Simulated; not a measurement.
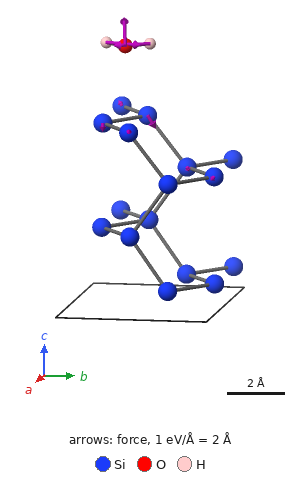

Starting geometry of a slab of composition Si16H2O (cut from the Fd-3m phase) with the computed forces as purple arrows. The picture is a ball-and-stick view of the cell of the calculation, outlined in the plane, without the vacuum (origin shifted), seen slightly off an axis.

Case: 1 H2O a cell, flat, over a bridge Si-Si site. The slab is the (1 1 0) face of Si with H2O on it. 8 atoms are held fixed.

Level of theory: DFT PBE+D3(BJ), scalar-relativistic, plane waves, PAW.

Input
```yaml
crystal:
  lattice:
    - [7.6671877233, 0.0, 0.0]
    - [0.0, 5.4215204318, 0.0]
    - [0.0, 0.0, 23.7503907925]
  atoms:
    - { symbol: Si, position: [0.25, 0.0, 0.3368365628] }
    - { symbol: Si, position: [0.75, 0.0, 0.3368365628] }
    - { symbol: Si, position: [0.5, 0.25, 0.3368365628] }
    - { symbol: Si, position: [0.0, 0.25, 0.3368365628] }
    - { symbol: Si, position: [0.5, 0.5, 0.417542474] }
    - { symbol: Si, position: [0.0, 0.5, 0.417542474] }
    - { symbol: Si, position: [0.75, 0.75, 0.417542474] }
    - { symbol: Si, position: [0.25, 0.75, 0.417542474] }
    - { symbol: Si, position: [0.75, 0.0036677553, 0.4987857622] }
    - { symbol: Si, position: [0.25, 0.0036677553, 0.4987857622] }
    - { symbol: Si, position: [0.0, 0.2463322447, 0.4987857622] }
    - { symbol: Si, position: [0.5, 0.2463322447, 0.4987857622] }
    - { symbol: Si, position: [0.0, 0.5080634537, 0.5751472073] }
    - { symbol: Si, position: [0.5, 0.5080634537, 0.5751472073] }
    - { symbol: Si, position: [0.25, 0.7419365463, 0.5751472073] }
    - { symbol: Si, position: [0.75, 0.7419365463, 0.5751472073] }
    - { symbol: O, position: [0.375, 0.625, 0.686303273] }
    - { symbol: H, position: [0.2965406546, 0.4799236996, 0.686303273] }
    - { symbol: H, position: [0.2953333166, 0.768776801, 0.686303273] }
basis:
  ecutwfc: 420
kpoints:
  mp_grid: { grid: [2, 3, 1] }
hamiltonian:
  xc: pbe
  dispersion: d3bj
scf:
  occupations: { method: gaussian, width: 0.05 }
output:
  forces: true
  eigenvalues: true
relax:
  adjacent_minimum: "off"
  f_tol: 0.04
  max_steps: 100
  constraints: [{ sites: [0, 1, 2, 3, 4, 5, 6, 7] }]
efield:
  axis: 3
  dipole_correction: true
  ramp_width: 0.04
```

Launched with:
```bash
dft run input.yaml --threads 2 --pin off --max-ram 5120MiB --backend cpu --events-out ev --progress --plain --runs-dir out
```

**Is this structure relaxed? If not, where do the atoms go?**

It isn't relaxed: the largest force vector, on O17, is 0.81 eV/Å. The final displacements have little in common with the starting forces (cosine between the two patterns 0.16). Over 25 accepted moves (27 points after the start) the energy falls by 0.786 eV per cell of the calculation. The largest force component left free by the constraints goes from 0.7 to 0.022 eV/Å. The line search rejected the trial step at point 24 of the run, counted from 0. 1 step only repeated the SCF at the same geometry. The atom that moves furthest is H19 (2.28 Å at 78° to the normal (−c side)). Largest moves by element: H 2.28 Å, O 2.02 Å, Si 0.63 Å. The cell doesn't change. Some distances before and after: Si14–O17 2.879 → 2.006 Å, Si13–Si16 2.298 → 2.445 Å, Si11–Si13 2.303 → 2.382 Å, Si9–Si11 2.325 → 2.396 Å. New near contacts form: Si14–O17 (2.88 → 2.01 Å). Bond angles that change, for instance: Si10–Si15–Si13 109.9° → 134.1°, Si11–Si13–Si15 109.9° → 86.7°, Si8–Si10–Si15 106.5° → 85.7°. Cost: 6.4 min on 2 threads of Arm Neoverse V1, on a shared host, peak memory 1.1 GiB.

Limits of the set-up: the periodic images lie only 5.4 Å apart, so the values are limited by the cell's size.
